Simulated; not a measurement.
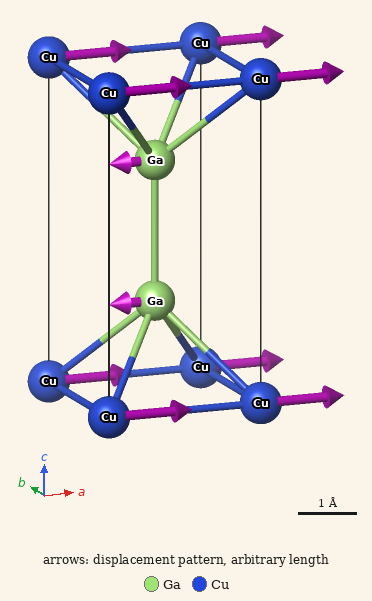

One vibrational mode of a crystal of Ga$_{2}$Cu at the zone centre. The purple arrows give the relative displacements of the atoms. The picture is a ball-and-stick view of the cell of the calculation, seen slightly off an axis.

All numbers below come from an electronic-structure code, DFT PBE, scalar-relativistic, plane waves, PAW.

Input file:
```yaml
crystal:
  lattice:
    - [2.8624537796, 0.0, 0.0]
    - [0.0, 2.8624537796, 0.0]
    - [0.0, 0.0, 5.8449152533]
  atoms:
    - { symbol: Ga, position: [0.5, 0.5, 0.2830624908] }
    - { symbol: Ga, position: [0.5, 0.5, 0.7169375092] }
    - { symbol: Cu, position: [0.0, 0.0, 0.0] }
basis:
  ecutwfc: 420
kpoints:
  mp_grid: { grid: [16, 16, 8] }
hamiltonian:
  xc: pbe
scf:
  occupations: { method: fermi_dirac, width: 0.15 }
output:
  eigenvalues: true
phonons:
  method: dfpt
  eigenvectors: true
```

Command:
```bash
dft run input.yaml --threads 1 --pin off --max-ram 2560MiB --backend cpu --events-out ev --progress --plain --runs-dir out
```

The frequencies depend somewhat on the k-mesh and the smearing.

Describe the mode and give its frequency.

Answer. This is the E_u mode (doubly degenerate; one member of the set is drawn) at 4.06 THz, optical level 2 of 4, counted from below, infrared-active by symmetry. The Cu sublattice moves against the Ga sublattice, along a; the kinetic energy is shared as Cu 69 %, Ga 31 %. The crystal is a metal, so free carriers screen the infrared response.

Run time: the PBE phonon run behind this needed 88 s of wall time on one thread of AMD EPYC 9R45 (Zen 5), with a peak memory of 1.9 GiB. The host was shared, and the program was a development build.
